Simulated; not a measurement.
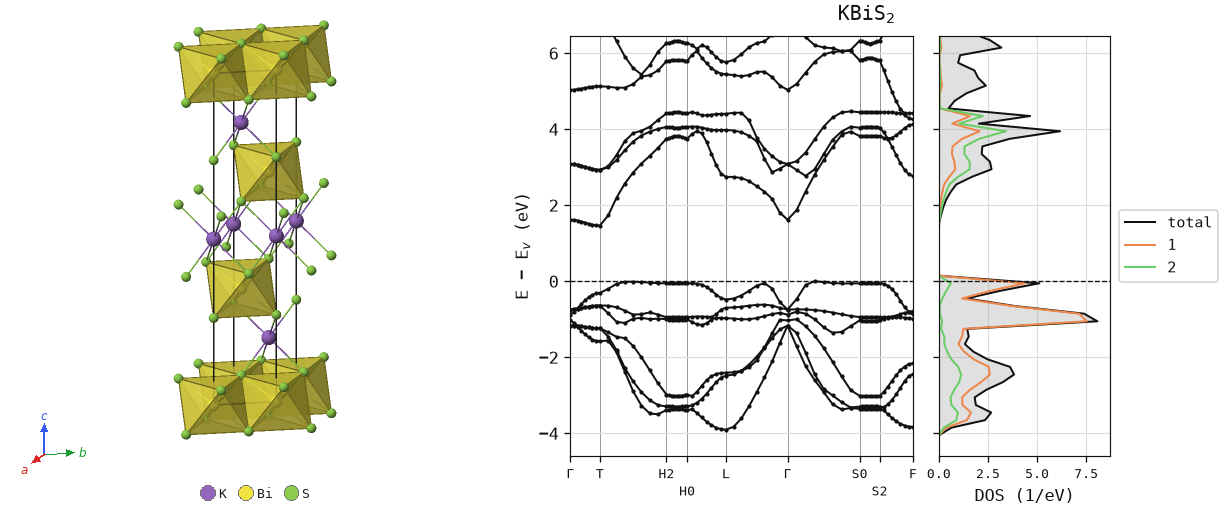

Band structure and density of states, beside the structure. Energies are counted from the top of the valence band. The path runs straight from each named point to the next. The partial curves are projected on atomic shells; they sum to less than the total at higher energies, where shells without a projector contribute.

Structure: KBiS₂, space group R-3m (No. 166), 4 atoms in the cell.

Method: DFT, PBE, all-electron LAPW, scalar-relativistic, no spin polarisation, 8×8×8 k mesh, Fermi-Dirac smearing of 0.01 eV.

### Assign each number in the legend. The candidates: Bi, S.

1 is S; 2 is Bi.

### Metal, semiconductor or insulator, and what is the gap?

The material is gapped. The gap along this path is 1.46 eV and indirect, from the valence-band top between Γ and S0 to the conduction-band bottom at T; the smallest direct gap is 1.77 eV, at T.

Spin-orbit coupling is left out, which matters for Bi.

Run time: the run behind this (4 atoms in its input) needed 55 s (wall time) on one thread (processor not recorded). The program was a development build.
